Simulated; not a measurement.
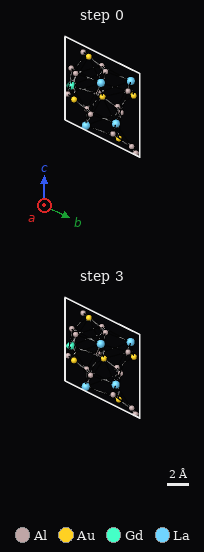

The structure of a defect cell of composition La₄GdAl₁₅Au₅ before (top) and after (bottom) a relaxation, at one scale.

The picture is a ball-and-stick view of the cell of the calculation (origin shifted), seen along the a axis.

Atoms near the defect were shaken at random by about 0.05 Å in each direction, so part of the fall in energy undoes that.

Method: DFT PBE, scalar-relativistic, plane waves, PAW. (plane-wave cutoff 420 eV; k-point mesh 3 × 3 × 3; occupations gaussian; smearing width 0.05 eV; collinear spin; atoms relaxed in a fixed cell; force threshold 0.03 eV/Å; at most 40 steps)

Describe what moved and what it gained.

Answer. Over 3 geometry steps the energy falls by 0.377 eV per cell of the calculation. Largest force component: 1.1 eV/Å at the start, 0.006 eV/Å at the end. The largest move is that of an Au atom, 0.15 Å along [1 3 0]. Largest moves by element: Au 0.15 Å, Gd 0.13 Å, Al 0.11 Å, La 0.03 Å. The lattice vectors keep their values. Among the contacts that change: Au–Gd 3.258 → 3.468 Å, Al–Au 2.770 → 2.585 Å, Al–Gd 3.372 → 3.215 Å, Al–Al 2.570 → 2.717 Å.

Time and hardware: the PBE relaxation behind this (25 atoms in its input) took 4.4 min on 8 threads of Arm Neoverse V1, with a peak memory of 3.7 GiB. The command was `dft run input.yaml --threads 8 --pin off --max-ram 14336MiB --backend cpu --events-out ev --progress --plain --runs-dir out`. The host was shared with other jobs. The program was a development build.
